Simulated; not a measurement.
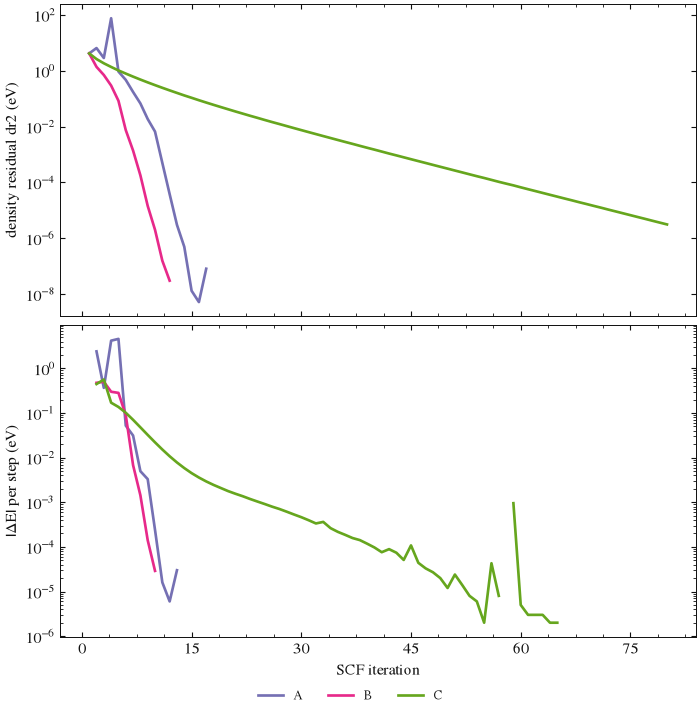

Convergence of one system under several settings.
The run: MgCr$_{2}$O$_{4}$ (Fd-3m, 14 atoms in the cell), by the program, DFT, PBE, PAW, plane waves, scalar-relativistic; cutoff 420 eV, 3×3×3 k-mesh, Gaussian smearing of 0.05 eV, collinear spins.
Iteration limit: 80.

A: Broyden, beta 0.7, preconditioner kerker_dos
B: Broyden, beta 0.3, history 16, no preconditioner
C: linear mixing, beta 0.2, Kerker

### How did each run end?

Run B converged in 12 iterations. Run A converged in 17 iterations. Run C stopped unconverged after 80 (slow but unfinished convergence).

### Which setting needs the fewest iterations here?

Run B (Broyden, beta 0.3, history 16, no preconditioner), with 12 against 17 for the next.

The converged runs agree in energy within 1 meV per atom.

Timing: 3 timed runs behind this (inputs of 14 atoms; 1 unconverged or failed) lasted 5.3 to 18 s of wall time each, on 2 threads of Arm Neoverse V2. The hosts were shared, so the times are rough. The program was a development build.
